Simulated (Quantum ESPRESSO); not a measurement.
## Run report: Fe, relaxation of cell and atoms (part 1 of 2)

- system: Fe (P6₃/mmc, 2 atoms in the cell)
- method: Kohn-Sham DFT of a periodic cell, PBEsol, GBRV 1.5 PBEsol, spin-polarised (Quantum ESPRESSO 7.5)

The structure derives from a Materials Project entry.

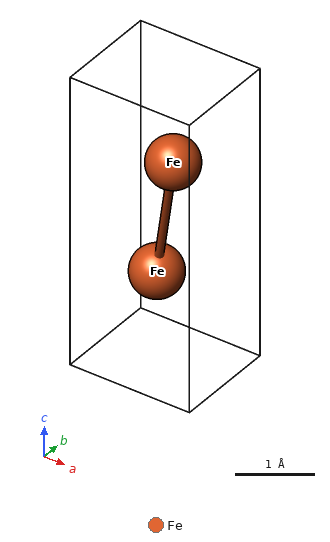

**Figure 1.** The structure as given in the input (ball-and-stick view of the cell of the calculation, seen slightly off an axis). An atom can appear more than once, as a periodic image.

**The input**
```
&CONTROL
  calculation = 'vc-relax'
  prefix = 'pwscf'
  outdir = './tmp'
  pseudo_dir = './pseudo'
  tprnfor = .true.
  tstress = .true.
  disk_io = 'low'
  nstep = 40
  forc_conv_thr = 0.0004
  etot_conv_thr = 1d-05
/
&SYSTEM
  ibrav = 0
  nat = 2
  ntyp = 2
  ecutwfc = 56
  ecutrho = 448
  nbnd = 27
  occupations = 'smearing'
  smearing = 'fd'
  degauss = 0.00367493
  nspin = 2
  starting_magnetization(1) = -0.1713
  starting_magnetization(2) = -0.1019
/
&ELECTRONS
  conv_thr = 4d-10
  electron_maxstep = 120
  mixing_beta = 0.3
/
&IONS
  ion_dynamics = 'bfgs'
/
&CELL
  cell_dynamics = 'bfgs'
  press = 0
  press_conv_thr = 0.3
/
ATOMIC_SPECIES
Fe1   55.8450 fe_pbesol_v1.5.uspp.F.UPF
Fe2   55.8450 fe_pbesol_v1.5.uspp.F.UPF
CELL_PARAMETERS angstrom
   2.4341575853    0.0000000000    0.0000000000
  -1.2170787927    2.1080423057    0.0000000000
   0.0000000000    0.0000000000    3.8419344700
ATOMIC_POSITIONS crystal
Fe1    0.6666666667    0.3333333333    0.7500000000
Fe2    0.3333333333    0.6666666667    0.2500000000
K_POINTS automatic
5 5 3 0 0 0
```

Machine: 2 threads of Arm Neoverse V2, 24 GiB of memory available, shared host.

Command:
```bash
OMP_NUM_THREADS=1 mpirun -n 2 pw.x -nk 2 -in pw.in > pw.out
```

**The program's output**
```
This program is part of the open-source Quantum ESPRESSO suite
     for quantum simulation of materials; please cite
         "P. Giannozzi et al., J. Phys.:Condens. Matter 21 395502 (2009);
         "P. Giannozzi et al., J. Phys.:Condens. Matter 29 465901 (2017);
         "P. Giannozzi et al., J. Chem. Phys. 152 154105 (2020);
          URL
     in publications or presentations arising from this work. More details at

     Message from routine setup:
     using ibrav=0 with symmetry is DISCOURAGED, use correct ibrav instead

     K-points division:     npool     =       2
     Subspace diagonalization in iterative solution of the eigenvalue problem:
     a serial algorithm will be used

     G-vector sticks info
     --------------------
     sticks:   dense  smooth     PW     G-vecs:    dense   smooth      PW
     Sum         649     313    109                21337     7511    1303

     Using Slab Decomposition

     bravais-lattice index     =            0
     lattice parameter (alat)  =       4.5999  a.u.
     unit-cell volume          =     133.0377 (a.u.)^3
     number of atoms/cell      =            2
     number of atomic types    =            2
     number of electrons       =        32.00
     number of Kohn-Sham states=           27
     kinetic-energy cutoff     =      56.0000  Ry
     charge density cutoff     =     448.0000  Ry
     scf convergence threshold =      4.0E-10
     mixing beta               =       0.3000
     number of iterations used =            8  plain     mixing
     energy convergence thresh.=      1.0E-05
     force convergence thresh. =      4.0E-04
     press convergence thresh. =      3.0E-01
     Exchange-correlation= SLA  PW   PSX  PSC
                           (   1   4  10   8   0   0   0)
     nstep                     =           40

     celldm(1)=   4.599891  celldm(2)=   0.000000  celldm(3)=   0.000000
     celldm(4)=   0.000000  celldm(5)=   0.000000  celldm(6)=   0.000000

     crystal axes: (cart. coord. in units of alat)
               a(1) = (   1.000000   0.000000   0.000000 )
               a(2) = (  -0.500000   0.866025   0.000000 )
               a(3) = (   0.000000   0.000000   1.578343 )

     reciprocal axes: (cart. coord. in units 2 pi/alat)
               b(1) = (  1.000000  0.577350 -0.000000 )
               b(2) = (  0.000000  1.154701  0.000000 )
               b(3) = (  0.000000 -0.000000  0.633576 )

     PseudoPot. # 1 for Fe read from file:
     fe_pbesol_v1.5.uspp.F.UPF
     Pseudo is Ultrasoft + core correction, Zval = 16.0
     Generated by new atomic code, or converted to UPF format
     Using radial grid of  861 points,  6 beta functions with:
                l(1) =   0
                l(2) =   0
                l(3) =   1
                l(4) =   1
                l(5) =   2
                l(6) =   2
     Q(r) pseudized with  8 coefficients,  rinner =    1.000   1.000   1.000
                                                       1.000   1.000

     PseudoPot. # 2 for Fe read from file:
     fe_pbesol_v1.5.uspp.F.UPF
     Pseudo is Ultrasoft + core correction, Zval = 16.0
     Generated by new atomic code, or converted to UPF format
     Using radial grid of  861 points,  6 beta functions with:
                l(1) =   0
                l(2) =   0
                l(3) =   1
                l(4) =   1
                l(5) =   2
                l(6) =   2
     Q(r) pseudized with  8 coefficients,  rinner =    1.000   1.000   1.000
                                                       1.000   1.000

     atomic species   valence    mass     pseudopotential
     Fe1              16.00    55.84500     Fe( 1.00)
     Fe2              16.00    55.84500     Fe( 1.00)

     Starting magnetic structure
     atomic species   magnetization
     Fe1            -0.171
     Fe2            -0.102

     12 Sym. Ops. (no inversion) found ( 6 have fractional translation)

   Cartesian axes

     site n.     atom                  positions (alat units)
         1        Fe1    tau(   1) = (   0.5000000   0.2886751   1.1837569  )
         2        Fe2    tau(   2) = (  -0.0000000   0.5773503   0.3945856  )

     number of k points=    10  Fermi-Dirac smearing, width (Ry)=  0.0037
                       cart. coord. in units 2pi/alat
        k(    1) = (   0.0000000   0.0000000   0.0000000), wk =   0.0133333
        k(    2) = (   0.0000000   0.0000000   0.2111920), wk =   0.0266667
        k(    3) = (   0.0000000   0.2309401   0.0000000), wk =   0.0800000
        k(    4) = (   0.0000000   0.2309401   0.2111920), wk =   0.1600000
        k(    5) = (   0.0000000   0.4618802   0.0000000), wk =   0.0800000
        k(    6) = (   0.0000000   0.4618802   0.2111920), wk =   0.1600000
        k(    7) = (   0.2000000   0.3464102   0.0000000), wk =   0.0800000
        k(    8) = (   0.2000000   0.3464102   0.2111920), wk =   0.1600000
        k(    9) = (   0.2000000   0.5773503   0.0000000), wk =   0.0800000
        k(   10) = (   0.2000000   0.5773503   0.2111920), wk =   0.1600000

     Dense  grid:    21337 G-vectors     FFT dimensions: (  32,  32,  50)

     Smooth grid:     7511 G-vectors     FFT dimensions: (  24,  24,  36)

     Check: negative core charge=   -0.000046
     Generating pointlists ...
     new r_m :   0.4033 (alat units)  1.8554 (a.u.) for type    1
     new r_m :   0.4033 (alat units)  1.8554 (a.u.) for type    2

     Initial potential from superposition of free atoms

     starting charge      30.0000, renormalised to      32.0000
     Starting wfcs are   26 randomized atomic wfcs +    1 random wfcs

     Self-consistent Calculation

     iteration #  1     ecut=    56.00 Ry     beta= 0.30
     Davidson diagonalization with overlap
     ethr =  1.00E-02,  avg # of iterations =  5.0

     total energy              =    -499.47686960 Ry
     estimated scf accuracy    <       4.81505134 Ry

     total magnetization       =    -1.35 Bohr mag/cell
     absolute magnetization    =     1.44 Bohr mag/cell

     iteration #  2     ecut=    56.00 Ry     beta= 0.30
     Davidson diagonalization with overlap
     ethr =  1.00E-02,  avg # of iterations =  2.0

     total energy              =    -500.35669359 Ry
     estimated scf accuracy    <       0.03612272 Ry

     total magnetization       =    -2.34 Bohr mag/cell
     absolute magnetization    =     2.37 Bohr mag/cell

     iteration #  3     ecut=    56.00 Ry     beta= 0.30
     Davidson diagonalization with overlap
     ethr =  1.13E-04,  avg # of iterations =  2.4

     total energy              =    -500.36253020 Ry
     estimated scf accuracy    <       0.02547847 Ry

     total magnetization       =    -2.04 Bohr mag/cell
     absolute magnetization    =     2.07 Bohr mag/cell

     iteration #  4     ecut=    56.00 Ry     beta= 0.30
     Davidson diagonalization with overlap
     ethr =  7.96E-05,  avg # of iterations =  1.3

     total energy              =    -500.37126307 Ry
     estimated scf accuracy    <       0.07363775 Ry

     total magnetization       =    -1.95 Bohr mag/cell
     absolute magnetization    =     1.98 Bohr mag/cell

     iteration #  5     ecut=    56.00 Ry     beta= 0.30
     Davidson diagonalization with overlap
     ethr =  7.96E-05,  avg # of iterations =  1.0

     total energy              =    -500.37977590 Ry
     estimated scf accuracy    <       0.00662791 Ry

     total magnetization       =    -1.56 Bohr mag/cell
     absolute magnetization    =     1.60 Bohr mag/cell

     iteration #  6     ecut=    56.00 Ry     beta= 0.30
     Davidson diagonalization with overlap
     ethr =  2.07E-05,  avg # of iterations =  1.0

     total energy              =    -500.38265158 Ry
     estimated scf accuracy    <       0.00352873 Ry

     total magnetization       =    -1.25 Bohr mag/cell
     absolute magnetization    =     1.27 Bohr mag/cell

     iteration #  7     ecut=    56.00 Ry     beta= 0.30
     Davidson diagonalization with overlap
     ethr =  1.10E-05,  avg # of iterations =  1.1

     total energy              =    -500.38484298 Ry
     estimated scf accuracy    <       0.00365525 Ry

     total magnetization       =    -0.89 Bohr mag/cell
     absolute magnetization    =     0.91 Bohr mag/cell

     iteration #  8     ecut=    56.00 Ry     beta= 0.30
     Davidson diagonalization with overlap
     ethr =  1.10E-05,  avg # of iterations =  1.0

     total energy              =    -500.38551054 Ry
     estimated scf accuracy    <       0.00352017 Ry

     total magnetization       =    -0.88 Bohr mag/cell
     absolute magnetization    =     0.90 Bohr mag/cell

     iteration #  9     ecut=    56.00 Ry     beta= 0.30
     Davidson diagonalization with overlap
     ethr =  1.10E-05,  avg # of iterations =  1.0

     total energy              =    -500.38645159 Ry
     estimated scf accuracy    <       0.00186511 Ry

     total magnetization       =    -0.82 Bohr mag/cell
     absolute magnetization    =     0.82 Bohr mag/cell

     iteration # 10     ecut=    56.00 Ry     beta= 0.30
     Davidson diagonalization with overlap
     ethr =  5.83E-06,  avg # of iterations =  1.0

     total energy              =    -500.38713059 Ry
     estimated scf accuracy    <       0.00162095 Ry

     total magnetization       =    -0.79 Bohr mag/cell
     absolute magnetization    =     0.79 Bohr mag/cell

[... 58 further cycles ...]
     iteration # 10     ecut=    56.00 Ry     beta= 0.30
     Davidson diagonalization with overlap
     ethr =  6.79E-09,  avg # of iterations =  1.1

     total energy              =    -500.38850725 Ry
     estimated scf accuracy    <       0.00000122 Ry

     total magnetization       =    -0.53 Bohr mag/cell
     absolute magnetization    =     0.53 Bohr mag/cell

     iteration # 11     ecut=    56.00 Ry     beta= 0.30
     Davidson diagonalization with overlap
     ethr =  3.81E-09,  avg # of iterations =  2.2

     total energy              =    -500.38851873 Ry
     estimated scf accuracy    <       0.00000299 Ry

     total magnetization       =    -0.56 Bohr mag/cell
     absolute magnetization    =     0.56 Bohr mag/cell

     iteration # 12     ecut=    56.00 Ry     beta= 0.30
     Davidson diagonalization with overlap
     ethr =  3.81E-09,  avg # of iterations =  2.0

     total energy              =    -500.38851926 Ry
     estimated scf accuracy    <       0.00000027 Ry

     total magnetization       =    -0.55 Bohr mag/cell
     absolute magnetization    =     0.55 Bohr mag/cell

     iteration # 13     ecut=    56.00 Ry     beta= 0.30
     Davidson diagonalization with overlap
     ethr =  8.32E-10,  avg # of iterations =  2.0

     total energy              =    -500.38852089 Ry
     estimated scf accuracy    <          5.5E-09 Ry

     total magnetization       =    -0.56 Bohr mag/cell
     absolute magnetization    =     0.56 Bohr mag/cell

     iteration # 14     ecut=    56.00 Ry     beta= 0.30
     Davidson diagonalization with overlap
     ethr =  1.73E-11,  avg # of iterations =  2.5

     total energy              =    -500.38852086 Ry
     estimated scf accuracy    <          3.7E-09 Ry

     total magnetization       =    -0.56 Bohr mag/cell
     absolute magnetization    =     0.56 Bohr mag/cell

     iteration # 15     ecut=    56.00 Ry     beta= 0.30
     Davidson diagonalization with overlap
     ethr =  1.15E-11,  avg # of iterations =  2.3

     total energy              =    -500.38852096 Ry
     estimated scf accuracy    <          3.0E-09 Ry

     total magnetization       =    -0.56 Bohr mag/cell
     absolute magnetization    =     0.56 Bohr mag/cell

     iteration # 16     ecut=    56.00 Ry     beta= 0.30
     Davidson diagonalization with overlap
     ethr =  9.52E-12,  avg # of iterations =  2.1

     total energy              =    -500.38852100 Ry
     estimated scf accuracy    <          4.2E-10 Ry

     total magnetization       =    -0.56 Bohr mag/cell
     absolute magnetization    =     0.56 Bohr mag/cell

     iteration # 17     ecut=    56.00 Ry     beta= 0.30
     Davidson diagonalization with overlap
     ethr =  1.31E-12,  avg # of iterations =  2.0

     total energy              =    -500.38852100 Ry
     estimated scf accuracy    <          2.2E-10 Ry

     total magnetization       =    -0.56 Bohr mag/cell
     absolute magnetization    =     0.56 Bohr mag/cell

     iteration # 18     ecut=    56.00 Ry     beta= 0.30
     Davidson diagonalization with overlap
     ethr =  6.85E-13,  avg # of iterations =  2.0
```

The PBEsol cell relaxation behind this (2 atoms in its input) took 41 s on 2 MPI ranks of Arm Neoverse V2. The machine was shared with other jobs, which can slow a run.
